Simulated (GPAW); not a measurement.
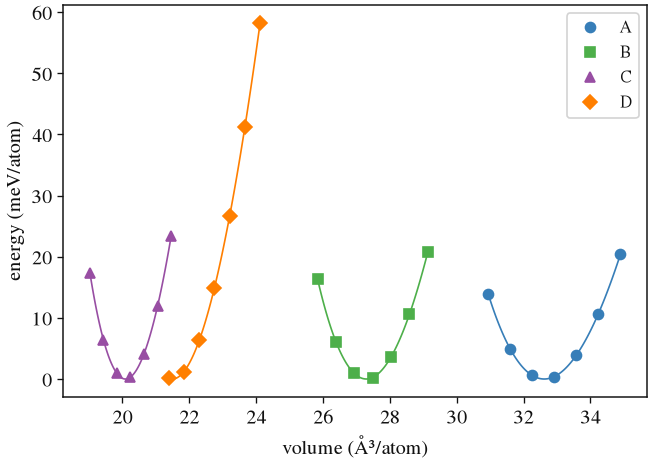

The picture above shows the energy against volume, with one curve for each compound, for AlP, CdTe, InAs and ZnSe (all in space group F-43m (No. 216)). The labels are replaced by letters.

Computed with GPAW 26.7.0: PAW DFT in plane waves, on a grid or in atomic orbitals, no spin polarisation; energies at scaled volumes of the given cell, shape and fractions fixed, counted from the fit's minimum, third-order Birch-Murnaghan fit. Level: LDA.

occupations Fermi–Dirac; smearing width 0.05 eV; potentials GPAW PAW data sets (gpaw data 1.2.1); wave cutoff 600 eV.

Which letter stands for which compound?

A: CdTe; B: InAs; C: AlP; D: ZnSe.

Timing: 4 timed runs behind this (LDA equation of state) took 42 to 87 s of wall time each, on one thread of Arm Neoverse V1 or Intel Xeon Platinum 8488C (Sapphire Rapids). Shared hosts.
